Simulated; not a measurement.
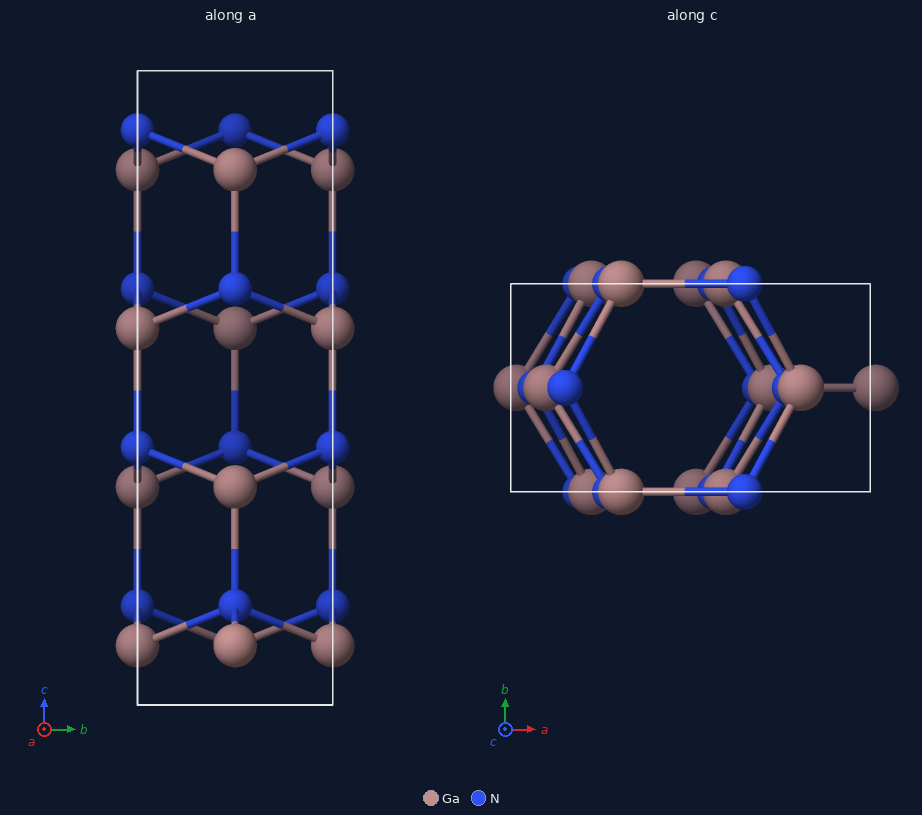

Shown here is a ball-and-stick view of the crystal, taken along the a axis and along the c axis. The frame is the conventional unit cell; atoms at its boundary are shown with their periodic copies.

GaN, space group Cm (No. 8), a = 5.51 Å, b = 3.18 Å, c = 10.37 Å, α = 90.00°, β = 95.08°, γ = 90.00°.

Computational set-up: DFT LDA, scalar-relativistic, plane waves, PAW, a kinetic-energy cutoff of 420 eV, k-points about 0.23 Å⁻¹ apart, Gaussian smearing of 0.05 eV, no spin polarisation.

**What is the band gap, if any?**

A semiconductor at this level, with a gap of 1.58 eV on the k-mesh (the true edges may lie between mesh points, so the gap can be somewhat smaller).

**What is the pressure at this volume?**

The computed pressure is -5.6 GPa (stretched: it would shrink). The stress isn't hydrostatic: its largest component is 8.2 GPa in size.

The model was built from a structure as deposited in the Crystallography Open Database. The cell was then strained or its atoms displaced on purpose. A calculation with the program used it as input.

At this level of theory the run's own cell isn't at rest (stretched, at -6 GPa and forces up to 1.3 eV/Å), so its distances can differ from those at equilibrium, the more so the softer the solid.

The LDA single point behind this (8 atoms in its input) took 23 s of wall time on 2 threads of Arm Neoverse V1, with a peak memory of 0.57 GiB. Launch command: `dft run input.yaml --threads 2 --pin off --max-ram 5120MiB --backend cpu --events-out ev --progress --plain --runs-dir out`. The host was shared with other jobs. The program was a development build.
